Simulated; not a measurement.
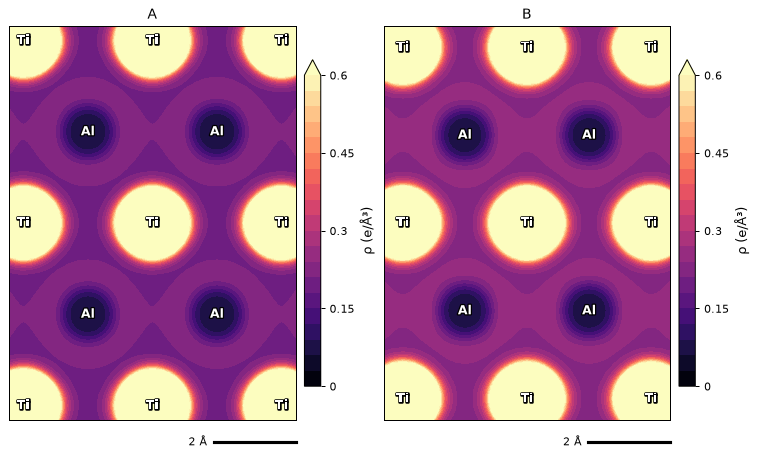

TiAl. The valence electron density of two cells that differ in size, on the (011̄) plane of each (indices in the axes of the calculation cell), at one length scale and on one colour scale; one has 13.8 and the other 15.5 Å³ an atom.

Computed with an electronic-structure code, Kohn-Sham DFT of a periodic cell, PBEsol, built-in PAW.

The larger cell:

```
Ti Al
1.0
     3.13989    0.00000    0.00000
     0.00000    3.13989    0.00000
     0.00000    0.00000    3.13989
Ti Al
1 1
Direct
  0.00000 0.00000 0.00000
  0.50000 0.50000 0.50000
```

The smaller cell: a = 3.022 Å, b = 3.022 Å, c = 3.022 Å, α = 90.00°, β = 90.00°, γ = 90.00°.

**Which is the denser cell? Describe the effect of the change.**

Panel B is the smaller cell, by 11 % in volume. From the larger cell to the smaller, Ti–Al goes from 2.72 to 2.62 Å, and the density at its midpoint from 0.21 to 0.24 e/Å³; the pressure goes from 2.0 to 20 GPa.

Cost: of two timed runs behind this (PBEsol cell relaxation; inputs of 2 atoms), the shorter needed 1.6 s of wall time and the longer 1.7 s, on 2 threads of Intel Xeon 6975P-C (Granite Rapids). The hosts were shared, and the program was a development build.
